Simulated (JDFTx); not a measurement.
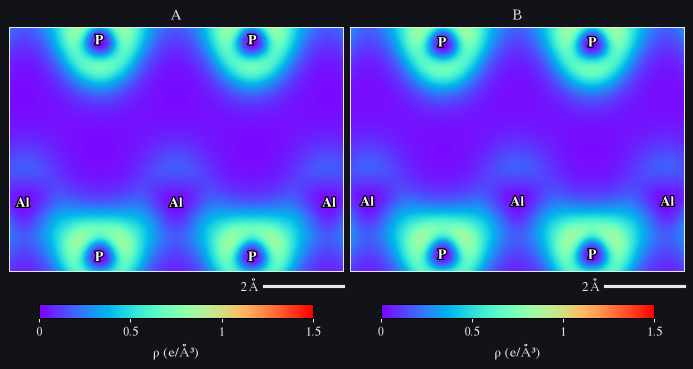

AlP. The valence charge density (pseudo) of two cells that differ in size, on the (101̄) plane of each (indices in the axes of the calculation cell), at one length scale and on one colour scale: A has 20.7 Å³ an atom and B 19.4.

All numbers below come from Kohn-Sham DFT of a periodic cell, PBE, PseudoDojo-SR-PBE-0.5-standard (JDFTx).

In a pseudopotential calculation such maps are meaningful between the atoms, not at the nuclei.

### What changes from the larger cell to the smaller?

From the larger cell to the smaller, the shortest Al–P contact goes from 2.38 to 2.33 Å, and the density at its midpoint from 0.51 to 0.54 e/Å³; the pressure goes from 0.9 to 7 GPa; the Kohn–Sham gap goes from 1.6 eV to 1.5 eV.

Time and hardware: of two timed runs behind this (PBE equation of state; inputs of 2 atoms), the shorter took 19 s of wall time and the longer 20 s, on one thread of Intel Xeon Platinum 8488C (Sapphire Rapids). The hosts were shared with other jobs.
